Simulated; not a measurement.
```cif
data_structure
_symmetry_space_group_name_H-M 'P 1'
_symmetry_Int_Tables_number 1
_cell_length_a 3.1779
_cell_length_b 10.1134
_cell_length_c 3.1779
_cell_angle_alpha 90.000
_cell_angle_beta 120.000
_cell_angle_gamma 90.000
_cell_volume 88.45
loop_
_atom_site_label
_atom_site_type_symbol
_atom_site_fract_x
_atom_site_fract_y
_atom_site_fract_z
_atom_site_occupancy
Sn1 Sn 0.83260 0.50000 0.92502 1
Sn2 Sn 0.16740 0.00000 0.07498 1
O1 O 0.49689 0.59963 0.25728 1
O2 O 0.83644 0.90037 0.40938 1
O3 O 0.16356 0.40037 0.59062 1
O4 O 0.50311 0.09963 0.74272 1
```

Space group P2₁; a point of a scan over the structure, not its minimum; a cell that goes back to a database of computed crystals (as listed there, or changed since), not necessarily the ambient phase; PAW files of the earlier set (soft_1).

Method: DFT PBEsol+D3(BJ), scalar-relativistic, plane waves, PAW.

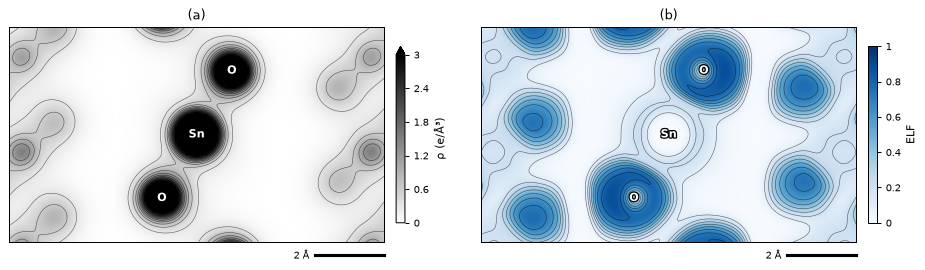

SnO$_{2}$. (a) valence charge density (pseudo); (b) electron localisation function on the (101) plane of the conventional cell.

Core electrons are frozen (PAW), and the valence fields are smoothed inside the atomic spheres.

Q: Interpret the plot.

A:
- Atoms in the plane: Sn and O.
- Atoms just off the plane (Sn, 0.8 Å away and O, 0.8 Å away) can leave unmarked features too.
- Sn–O (2.09 Å): ρ at the midpoint is about 0.62 e/Å³; the ELF peaks at about 0.80 in the valence shell of O, 0.6 Å from its nucleus, and is about 0.30 at the midpoint: no shared electron pair shows on this line.
- Between the atoms the lowest density in this plane is 0.006 e/Å³.
- The ELF also peaks beside O, away from the bonds: lone-pair regions.

Q: Does the calculation give a band gap?

A: It is gapped, with a Kohn–Sham gap of 2.3 eV on the k-point mesh (the band edges may lie off the mesh, which would make the gap smaller).

The PBEsol+D3(BJ) single point behind this (6 atoms in its input) took 1.7 min of wall time on 2 threads of Arm Neoverse N1, with a peak memory of 0.79 GiB. Command: `dft run input.yaml --threads 2 --pin off --max-ram 4096MiB --backend cpu --events-out ev --progress --plain --runs-dir out`. The host was shared with other jobs. The program was a development build.
